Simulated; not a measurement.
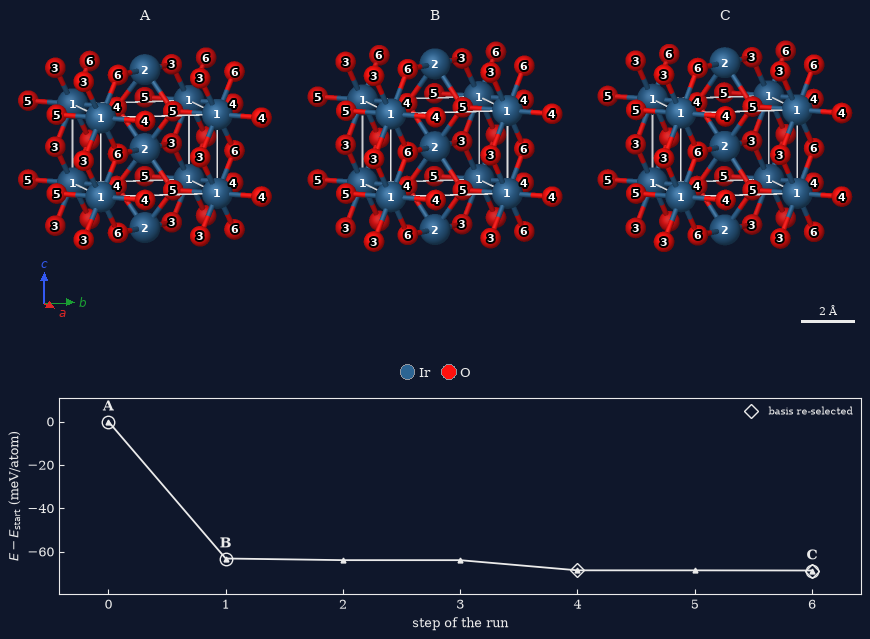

Frames of a relaxation of solid IrO₂ (a generated structure, set up in P4_2/mnm) (coarse preliminary run), marked on the history of the run. The picture is a ball-and-stick view of the cell of the calculation, seen slightly off an axis.

Case: Hf → Ir on all its sites, cell and atoms relaxed.

The calculation used an electronic-structure code, DFT PBE, scalar-relativistic, plane waves, PAW.

Input
```yaml
crystal:
  lattice:
    - [4.5296578888, 0.0, 0.0]
    - [0.0, 4.5296578888, 0.0]
    - [0.0, 0.0, 3.0050161042]
  atoms:
    - { symbol: Ir, position: [0.0, 0.0, 0.0] }
    - { symbol: Ir, position: [0.5, 0.5, 0.5] }
    - { symbol: O, position: [0.1948153568, 0.8051846432, 0.5] }
    - { symbol: O, position: [0.3051846432, 0.3051846432, 0.0] }
    - { symbol: O, position: [0.6948153568, 0.6948153568, 0.0] }
    - { symbol: O, position: [0.8051846432, 0.1948153568, 0.5] }
basis:
  ecutwfc: 420
kpoints:
  mp_grid: { grid: [4, 4, 6] }
hamiltonian:
  xc: pbe
scf:
  occupations: { method: gaussian, width: 0.1 }
output:
  forces: true
  stress: true
  eigenvalues: true
relax:
  adjacent_minimum: "off"
  f_tol: 0.05
  max_steps: 60
  cell: { stress_tol: 0.5 }
```

Run as
```bash
dft run input.yaml --threads 1 --pin off --max-ram 2560MiB --backend cpu --events-out ev --progress --plain --runs-dir out
```

**Describe the path.**

Over 4 accepted moves (6 points after the start) the energy falls by 68.7 meV per atom. Largest force component: 0.32 eV/Å at the start, 0.0016 eV/Å at the end. Pressure: 21.71 GPa at the start and 0.09 GPa at the end. The SCF was repeated twice at an unchanged geometry on a basis and grid sized afresh for the cell, which shifted the energy by 4.7 meV per atom at most. The largest moves relative to the cell, 0.022 Å, are those of O3, O4, O5 and O6. O4 goes along [1 1 0]. Ir stays in place. Cell: a = b 4.530 → 4.527 Å (−0.1 %), c 3.005 → 3.182 Å (+5.9 %). Volume +5.7 %. Near-neighbour distances that change, for instance: Ir1–O3 1.953 → 2.008 Å, Ir1–O4 1.955 → 1.975 Å. Among the angles between lasting bonds that change: O4–Ir2–O4 100.6° → 104.8°, O4–Ir2–O5 79.4° → 75.2°, Ir1–O6–Ir1 100.6° → 104.8°. The space group stays P4_2/mnm (No. 136). Energy changes below include the shifts from bases selected anew. From step 0 to 1: O atoms move most (0.02 Å), volume +5.1 %, energy −63.2 meV per atom. From step 1 to 6: volume +0.6 %, energy −5.5 meV per atom.

Run time: the PBE cell relaxation behind this (6 atoms in its input) took 21 s of wall time on one thread of Intel Xeon Platinum 8259CL (Skylake/Cascade Lake), with a peak memory of 0.43 GiB. The host was shared, so the time is rough. The program was a development build.
